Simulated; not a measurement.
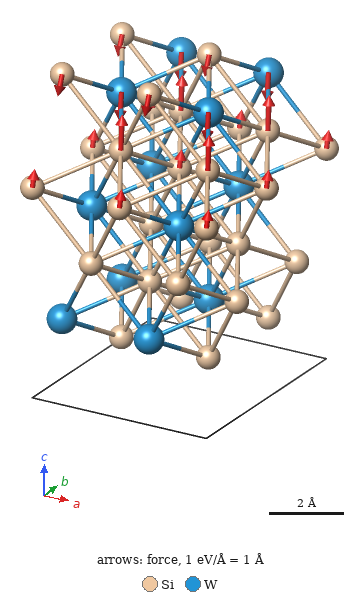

Starting geometry of a slab of composition Si2W (cut from the I4/mmm phase) with the computed forces as red arrows. The picture is a ball-and-stick view of the 2 × 2 repeat of the cell, outlined in the plane, without the vacuum, seen slightly off an axis.

Case: clean slab, lower half held. The slab is the (1 0 1) face of Si2W. 4 atoms are held fixed.

Level of theory: DFT PBEsol, scalar-relativistic, plane waves, PAW. Set-up: plane-wave cutoff 420 eV; k-point mesh 10 × 7 × 1; occupations gaussian; smearing width 0.1 eV; no spin polarisation; dipole correction; atoms relaxed in a fixed cell; force threshold 0.03 eV/Å; at most 70 steps.

Is this structure relaxed? If not, where do the atoms go?

It isn't relaxed: the largest force vector, on a Si atom, is 1.00 eV/Å. The final displacements follow the starting forces only in part (cosine between the two patterns 0.73). Over 4 geometry steps the energy falls by 99.0 meV per cell of the calculation. Largest force component left free by the constraints: 1 eV/Å at the start, 0.0063 eV/Å at the end. The atom that moves furthest is a Si atom (0.13 Å at 42° to the normal (−c side)). Largest moves by element: Si 0.13 Å, W 0.09 Å. The cell stays as it was. Near-neighbour distances that change, for instance: Si–Si 2.622 → 2.527 Å, W–W 3.202 → 3.120 Å, Si–W 2.608 → 2.545 Å, Si–W 2.608 → 2.651 Å. Bond angles that change, for instance: Si–Si–W 104.5° → 107.9°, Si–Si–Si 75.3° → 78.6°.

Run time: a run of the PBEsol relaxation behind this (9 atoms in its input) took 1.9 min of wall time on 2 threads of Intel Xeon Platinum 8259CL (Skylake/Cascade Lake), with a peak memory of 0.84 GiB. The command was `dft run input.yaml --threads 2 --pin off --max-ram 5120MiB --backend cpu --events-out ev --progress --plain --runs-dir out`. The host was shared, and the program was a development build.
